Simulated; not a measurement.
The compound is NaNiO₂ (space group C2/m, No. 12), taken as the geometry relaxed with DFT r2SCAN, scalar-relativistic, plane waves, PAW.

```
Na Ni O
1.0
     5.33464    0.00000    0.00000
     0.00000    2.82298    0.00000
    -1.97686    0.00000    5.18924
Na Ni O
2 2 4
Direct
  0.00000 0.50000 0.50000
  0.50000 0.00000 0.50000
  0.00000 0.00000 0.00000
  0.50000 0.50000 0.00000
  0.28653 0.00000 0.80359
  0.71347 0.00000 0.19641
  0.78653 0.50000 0.80359
  0.21347 0.50000 0.19641
```

Bonds are taken as Ni–O below 2.4 Å; Na is left out of the net, as the electropositive filling of the structure; no other contact counts. Atoms with one bond or none are removed and atoms with two bonds are replaced by edges, until no such atom is left.

Derive the underlying net.

The result is a binodal (3,6)-connected, two-periodic (layers) net: O is a 3-connected node; Ni is a 6-connected node, in the ratio 2:1. It is the kgd net, known from the layers of CdI2 (1T type). The layers lie parallel to (001).

```json
{"node": "O", "links": "3", "point symbol": "4³", "coordination sequence": "3 12 9 24 15 36 21 48"}
{"node": "Ni", "links": "6", "point symbol": "4⁶·6⁶·8³", "coordination sequence": "6 6 18 12 30 18 42 24"}
```

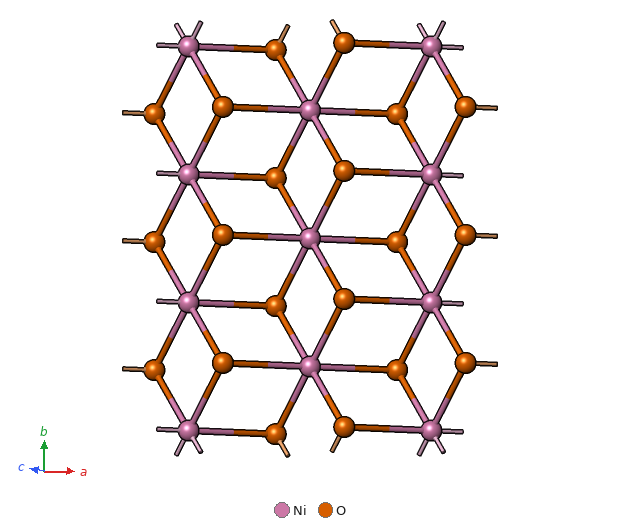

Nodes are coloured by topological kind. One layer is drawn. Short stubs are edges that leave the cut-out.

A run of the r2SCAN cell relaxation behind this (4 atoms in its input) took 10 min (wall time) on one thread of Arm Neoverse V2. Launch command: `dft run input.yaml --threads 1 --pin off --max-ram 2560MiB --backend cpu --events-out ev --progress --plain --runs-dir out`. The host was shared, so the time is rough. The program was a development build.
